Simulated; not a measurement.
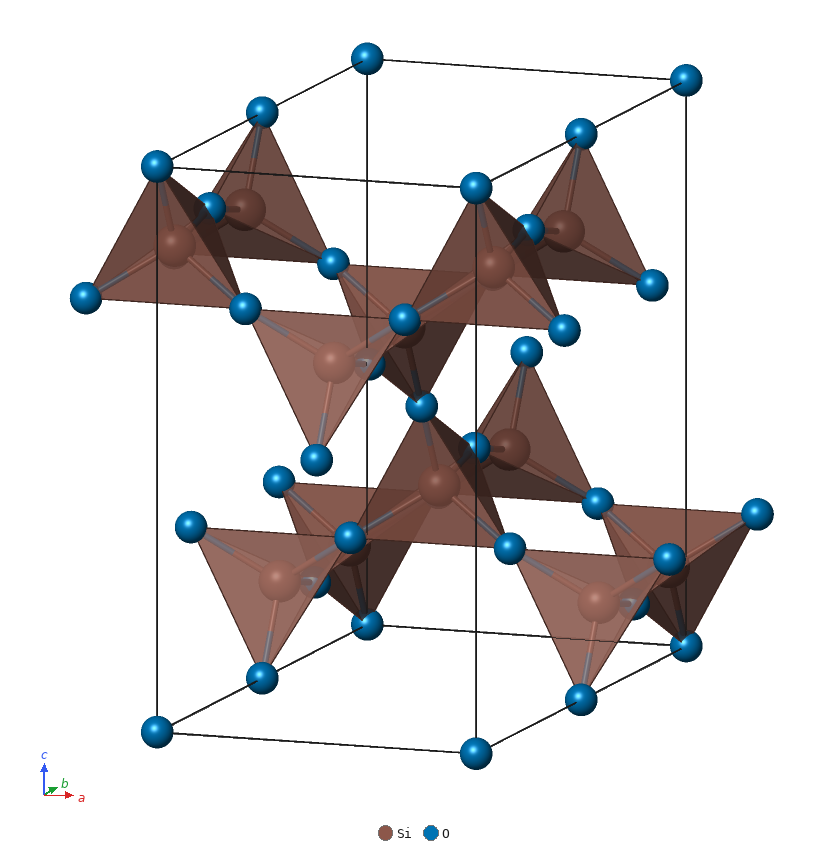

The crystal in a polyhedral representation, seen slightly off an axis. One conventional unit cell is framed, with atoms on its boundary repeated. A few atoms beyond the faces are included.

SiO2, space group Imma (No. 74), a = 5.248 Å, b = 9.507 Å, c = 8.901 Å, α = 90.00°, β = 90.00°, γ = 90.00°. The model was built from a structure listed in the Materials Project. Earlier steps of the study, as a rule a relaxation of our own, may have changed the cell and positions, so they can lie some per cent off the listed ones. It was run through an electronic-structure code as a DFT input.

This one geometry was computed with an electronic-structure code (DFT, plane waves, PAW) at four levels of theory: HSE06, r2SCAN, PBE0 and PBE. It was relaxed beforehand with r2SCAN.

Which level gives the highest pressure at this volume, and what does that say about its equilibrium volume?

Highest: PBE (3.4 GPa), which points to the largest equilibrium volume. Lowest, with the smallest volume: HSE06 (-0.2 GPa), r2SCAN (0.0 GPa) and PBE0 (-0.2 GPa). Levels within 0.5 GPa of each other can't be told apart.

How does the band gap change with the level of theory?

PBE: a gap of 5.48 eV, direct; r2SCAN: a gap of 6.17 eV, direct; HSE06: a gap of 7.17 eV, direct; PBE0: a gap of 7.93 eV, direct.

Collect the results in a table.

| level | cutoff (eV) | k-mesh of the run's cell | gap (eV) | pressure (GPa) |
| --- | --- | --- | --- | --- |
| HSE06 | 420 | 4×4×4 | 7.17 | -0.2 |
| r2SCAN | 500 | 6×6×6 | 6.17 | 0.0 |
| PBE0 | 420 | 4×4×4 | 7.93 | -0.2 |
| PBE | 420 | 6×6×6 | 5.48 | 3.4 |

Gaps are taken on the k-mesh, the band path or extra points of each run.

Wall-clock times with 12 atoms in the input: r2SCAN single point, 6.2 s; PBE band structure, 14 s; HSE06 single point, 73 s; PBE0 single point, 88 s. They ran on one NVIDIA H100 GPU, with 2 threads of AMD EPYC 7R13 (Zen 3). The times give a sense of scale, and aren't a controlled comparison. The hosts were shared with other jobs. The program was a development build.
